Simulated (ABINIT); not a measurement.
System: BN.

```xyz
8
Lattice="4.8801 0.0000 0.0000 0.0000 2.5915 0.0000 0.0000 0.0000 4.2920" Properties=species:S:1:pos:R:3 pbc="T T T"
N     1.5671    1.9436    0.4571
N     3.3129    0.6479    3.8350
N     0.8729    0.6479    2.6031
N     4.0072    1.9436    1.6890
B     1.6612    0.6479    3.8933
B     0.7788    1.9436    1.7473
B     4.1013    0.6479    2.5448
B     3.2189    1.9436    0.3987
```

Space group Pnma; a cell that goes back to a database of computed crystals (as listed there, or changed since), not necessarily the ambient phase.

Theory: Kohn-Sham DFT of a periodic cell, PBE, JTH PAW PBE v2.0 in ABINIT 10.8.3.

What can the converged valence pseudo-density tell about the bonding?

B–N (1.51 Å): the density is about 1.6 e/Å³ at the midpoint.
B–N (1.65 Å): ρ is about 1.1 e/Å³ halfway.

Does the calculation make it a metal, or give it a gap?

It is gapped, with a Kohn–Sham gap of 5.7 eV on the k-point mesh (the band edges may lie off the mesh, which would make the gap smaller).

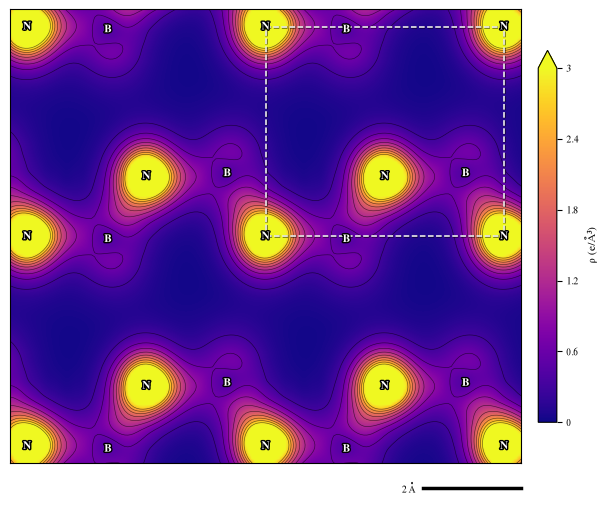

Computed valence pseudo-density on the (010) plane of the conventional cell. 

The density is the valence pseudo-density of a PAW calculation; it isn't the true density close to the nuclei.

Timing: the PBE band structure behind this (8 atoms in its input) took 3.9 min of wall time on one thread of AMD EPYC 7R43 (Zen 3). The command was `abinit run.abi > log 2>&1`. The host was shared, so the time is rough.
